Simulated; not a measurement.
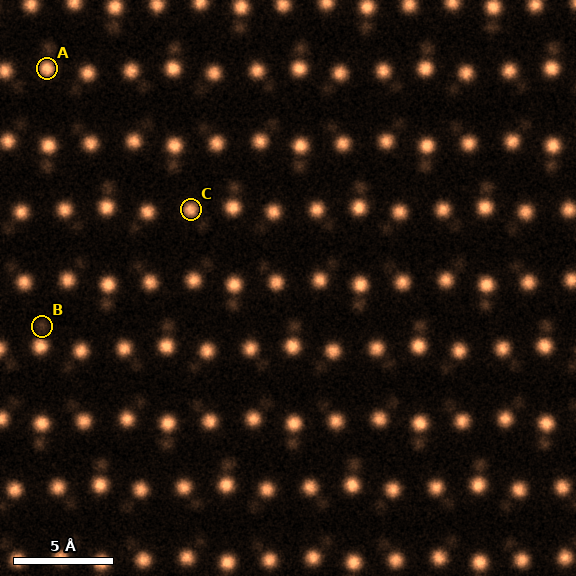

HAADF-like image of Rb2MoO4 (C2/m, No. 12) along [010]. Simulated incoherent Z contrast: every atom adds Z^1.6 spread by a probe of 0.54 Å full width; channelling and multiple scattering are left out. The probe carries 15 % of its weight in a tail 2.5 times as wide. The display is stretched by a gamma of 0.8; percentages refer to the linear signal. Shot noise was added. Structure used: coordinates from a relaxation with the program, DFT, PAW plane waves, r2scan+U.

```cif
data_structure
_symmetry_space_group_name_H-M 'C2/m'
_symmetry_Int_Tables_number 12
_cell_length_a 12.8571
_cell_length_b 6.2365
_cell_length_c 7.8462
_cell_angle_alpha 90.000
_cell_angle_beta 115.570
_cell_angle_gamma 90.000
_cell_volume 567.51
loop_
_atom_site_label
_atom_site_type_symbol
_atom_site_symmetry_multiplicity
_atom_site_Wyckoff_symbol
_atom_site_fract_x
_atom_site_fract_y
_atom_site_fract_z
_atom_site_occupancy
Mo1 Mo 4 i 0.17392 0.00000 0.22201 1
Rb1 Rb 4 i 0.01134 0.50000 0.23808 1
O1 O 4 i 0.32403 0.00000 0.37275 1
O2 O 4 i 0.08993 0.00000 0.35148 1
Rb2 Rb 4 i 0.34373 0.50000 0.25478 1
O3 O 8 j 0.14219 0.23175 0.07830 1
```

> Name the elements in each circled column.

A: Mo (1 Mo per 6.24 Å along the beam; the brightest kind). B: O (2 O per 6.24 Å along the beam; about 15 % of the brightest peak). C: Rb (1 Rb per 6.24 Å along the beam; about 80 % of the brightest peak). Brightness is counted from the darkest point of the image.

The run behind this (14 atoms in its input) took 7.1 min of wall time on 2 threads (processor not recorded). Launch command: `dft run input.yaml --threads 2 --pin off --max-ram 2560MiB --backend cpu --events-out ev --progress --plain --runs-dir out`. The program was a development build.
